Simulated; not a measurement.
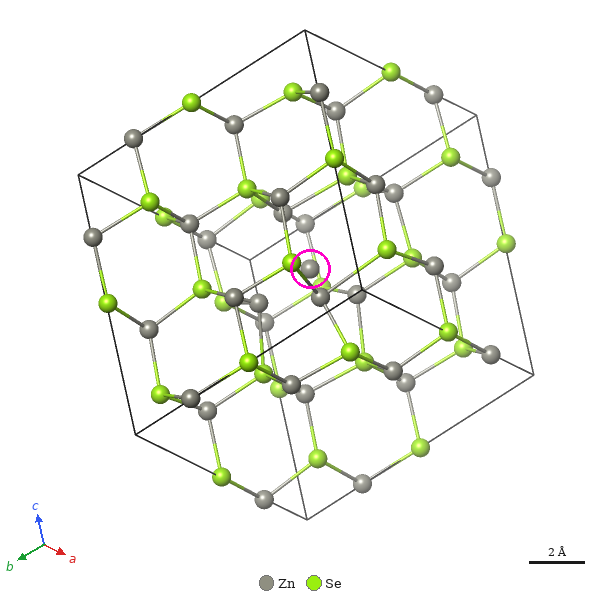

An orthographic ball-and-stick view of the structure, from a general direction. The lines enclose the supercell; boundary atoms appear with their images. The host is ZnSe, in a cell of 32 sites, and the cell carries a charge of -2. A ring marks the defect's site.

Question: Which defect is modelled here, and what are its neighbours?

Answer: Zinc on a selenium site (an antisite). It has no bonds drawn to it. Some metal-metal contacts may not be counted.

The atoms were relaxed in the host's cell with the program, DFT PBE, scalar-relativistic, plane waves, PAW.

The PBE relaxation behind this took 9.8 min (wall time) on 4 threads of Intel Xeon Platinum 8259CL (Skylake/Cascade Lake). Shared machine; development build.
